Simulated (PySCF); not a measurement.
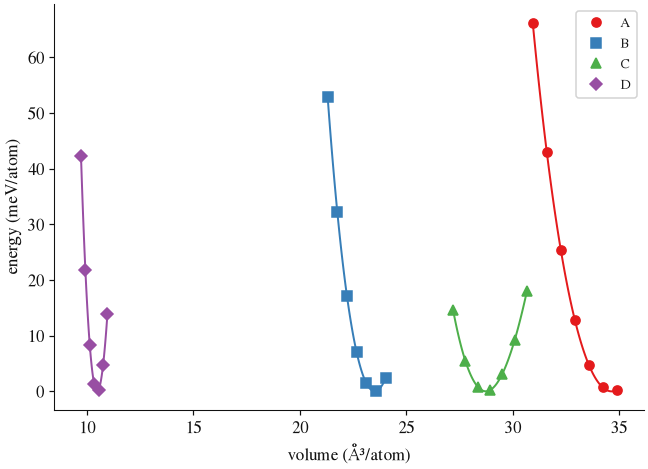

Plotted: energy against volume, with one curve for each compound, for AlAs, CdSe, CdTe and SiC (all in space group F-43m (No. 216)). The labels are replaced by letters.

How it was computed, with PySCF 2.14.0: periodic DFT in Gaussian orbitals, no spin polarisation; energies at scaled volumes of the given cell, shape and fractions fixed, counted from the fit's minimum, third-order Birch-Murnaghan fit. Level: LDA.

```csv
setting,value
occupations,Fermi–Dirac
smearing width,0.05 eV
potentials,DZVP MOLOPT SR/GTH PBE
```

**Which letter stands for which compound?**

A: CdTe; B: AlAs; C: CdSe; D: SiC.

Caveats: coarse k mesh (CdTe, CdSe, SiC).

Timing: 4 timed runs behind this (inputs of 2 atoms) took 6.3 to 40 min of wall time each, on 4 threads of Intel Xeon at 2.5 GHz (Skylake/Cascade Lake). The hosts were shared, so the times are rough.
